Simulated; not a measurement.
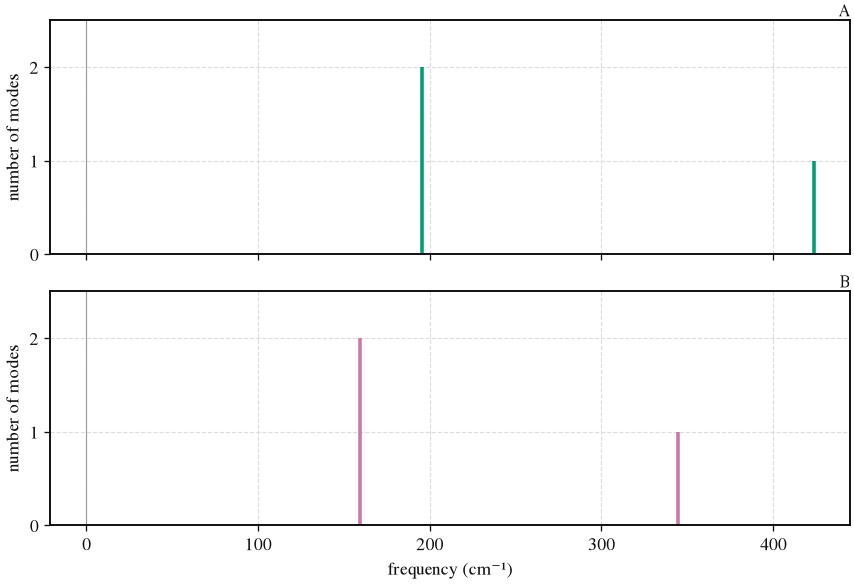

The figure compares two calculations of the zone-centre optical phonon frequencies (the three acoustic modes are left out). The first is for Al, space group P6_3/mmc (No. 194).

Structure:
```
Al
1.0
     2.69642    0.00000    0.00000
    -1.34821    2.33517    0.00000
     0.00000    0.00000    4.41975
Al
2
Direct
  0.66667 0.33333 0.75000
  0.33333 0.66667 0.25000
```

Computed with an electronic-structure code: harmonic phonon frequencies at the zone centre with atoms at rest in the given cell, without the long-range term of polar modes, the three translations left out, imaginary frequencies are negative; plane waves with PAW datasets, Γ-centred k mesh. Level: PBE with D3(BJ), no spin polarisation.

wave cutoff 420 eV; k mesh 18×18×10; occupations Fermi–Dirac; smearing width 0.15 eV; pressure 15 GPa; phonon method linear response.

In the second, the cell is expanded by 12.2 % in volume, to 15.61 Å³/atom, with its shape relaxed.

Question: Which of A and B is the second calculation, and what did the change do?

Answer: B. The highest mode falls from 423.7 to 344.9 cm⁻¹ (−19 %) and the lowest optical mode falls from 195.8 to 159.3 cm⁻¹ (−19 %). The shift of the highest mode amounts to a Grüneisen parameter of 1.79.

For both, limits of the calculation: metal sensitive to the k mesh.

Of two timed runs behind this (PBE+D3(BJ) phonon), the shorter took 17 s of wall time and the longer 18 s, on one thread of Intel Xeon Platinum 8488C (Sapphire Rapids). Launch command: `dft run input.yaml --threads 1 --pin off --max-ram 3072MiB --backend cpu --events-out ev --progress --plain --runs-dir out`. The hosts were shared, and the program was a development build.
